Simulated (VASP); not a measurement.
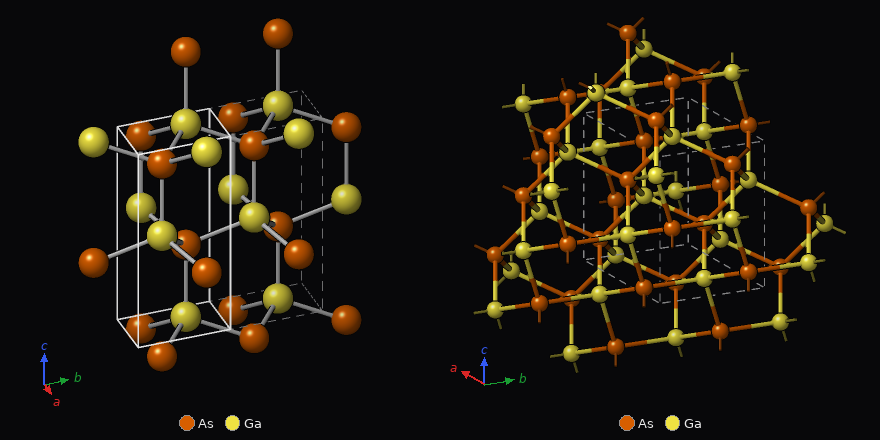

Left: the structure. Right: its underlying net. Nodes are coloured by element. Edges to nodes outside the piece are drawn as stubs.

GaAs (space group P6_3mc, No. 186): a cell listed in the Materials Project, as set up for an electronic-structure calculation.

Bonds are taken as As–Ga below 2.8 Å. The graph is simplified in the usual way: terminal and isolated atoms are pruned, two-connected atoms become edges.

The result is a uninodal 4-connected, three-periodic net: As and Ga are 4-connected nodes. It is the lon net, known from lonsdaleite, wurtzite and tridymite. It is a single net, without interpenetration.

| node | links | point symbol | coordination sequence |
| --- | --- | --- | --- |
| As and Ga | 4 | 6⁶ | 4 12 25 44 |

Time and hardware: the PBEsol single point behind this (4 atoms in its input) took 48 s of wall time on one MPI rank of Intel Xeon Platinum 8488C (Sapphire Rapids). Command: `mpirun -np 1 vasp_std > vasp.out`. The host was shared with other jobs.
